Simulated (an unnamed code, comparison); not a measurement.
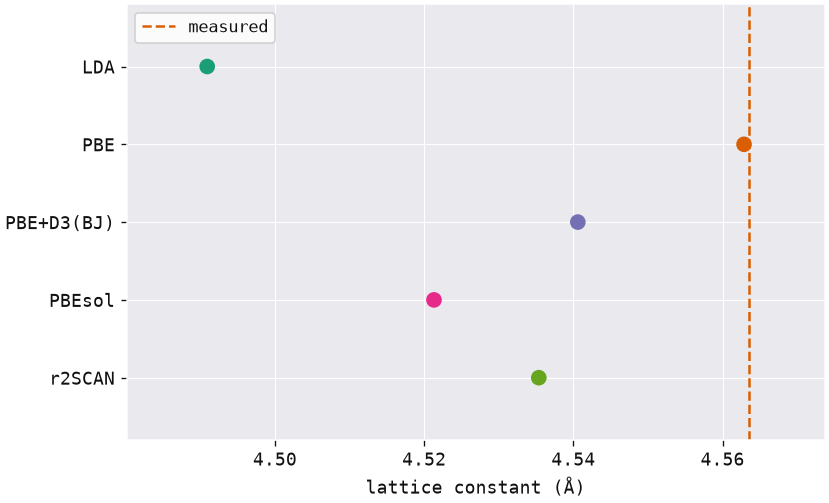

How it was computed, with the unnamed code: density functional and related methods for the ideal system with static nuclei, beside a published experiment.

Figure. Lattice constant b (Amm2, standard setting) by several levels of theory beside the measured value for LaNiC₂ (orthorhombic Amm2), space group Amm2 (No. 38).

The measurement: powder XRD, Rietveld refinement; arc-melted, annealed at 1050 C, ground ingot.

Settings: LDA: 420 eV, k mesh 10×12×12, own relaxed cell; PBE: 420 eV, k mesh 10×12×12, own relaxed cell; PBE+D3(BJ): 420 eV, k mesh 10×12×12, own relaxed cell; PBEsol: 420 eV, k mesh 10×12×12, own relaxed cell; r2SCAN: 500 eV, k mesh 10×12×12, own relaxed cell.

The measured value is 4.5636 Å. Nearest: PBE. From nearest to farthest: PBE 4.563 (under 0.05 % off); PBE+D3(BJ) 4.541 (−0.5 %); r2SCAN 4.535 (−0.6 %); PBEsol 4.521 (−0.9 %); LDA 4.491 (−1.6 %) (values in Å). All levels lie below the measurement.

Caveats: about the measurement and the calculation: same quantity in the same Amm2 setting; powder value against the static-lattice cell; runs made as convergence tests (coarser mesh, lower cutoff, thinner slab) are left out here.

Notes kept with the whole set of runs made for this paper; some concern runs or levels that aren't shown here:
- Warning in the output of PBE, cutoff lowered to 240 eV probe on 4×6×6, PBE, cutoff lowered to 240 eV prerelax on 6×6×6, PBE, cutoff lowered to 240 eV relax on 10×12×12, PBE, cutoff lowered to 240 eV tightm on 10×12×12: Warning: basis.ecutwfc = 240 eV is below the records' recommended 420 eV, and the density's cutoff is lower with it unless basis.ecutrho_ratio is high enough to keep the records' density cutoff: compare with a run at a higher cutoff
- The PBE, cutoff lowered to 240 eV run 'elastic' ended as timeout.
- The PBE, cutoff lowered to 240 eV run 'relax at fixed volume' ended as timeout.
- Cells, moduli and phonons were computed without spin-orbit coupling.
- The levels marked 'coarse k mesh' or 'cutoff lowered' are unconverged on purpose, to show what the saving costs.
- The runs used are flagged as follows: more bands were taken in during the run (PBE tightm on 10×12×12, PBE, cutoff lowered to 240 eV tightm on 10×12×12); the cutoff lies below the one recommended for the datasets (PBE, cutoff lowered to 240 eV probe on 4×6×6, PBE, cutoff lowered to 240 eV prerelax on 6×6×6, PBE, cutoff lowered to 240 eV relax on 10×12×12, PBE, cutoff lowered to 240 eV tightm on 10×12×12).
- The levels differ in their occupations: smearing of 0.15 eV for PBE, coarse k mesh, PBE, cutoff lowered to 240 eV, PBE, PBEsol; smearing of 0.1 eV for LDA, PBE+D3(BJ), r2SCAN.

Run times: 16 of the runs behind this (unnamed code; inputs of 4 atoms) took 2.6 s to 38 min of wall time each (median 3.5 min), on 1 to 2 threads of various AMD EPYC, Arm Neoverse and Intel Xeon processors. Of these: PBEsol single point, 3.7 s on 2 threads; PBE cell relaxation (5 runs), 57 s to 7.9 min each on 1 to 2 threads; PBE+D3(BJ) cell relaxation, 3.4 min on 2 threads; PBEsol cell relaxation (2 runs), 3.6 to 4.2 min each on 2 threads; r2SCAN cell relaxation, 6.1 min on 2 threads; PBEsol elastic-constant run, 38 min on 2 threads. Launch command of the longest: `dft run input.yaml --threads 2 --pin off --max-ram 5120MiB --backend cpu --events-out ev --progress --plain --runs-dir out`. This isn't a like-for-like benchmark. The hosts were shared, and the unnamed code was a development build.
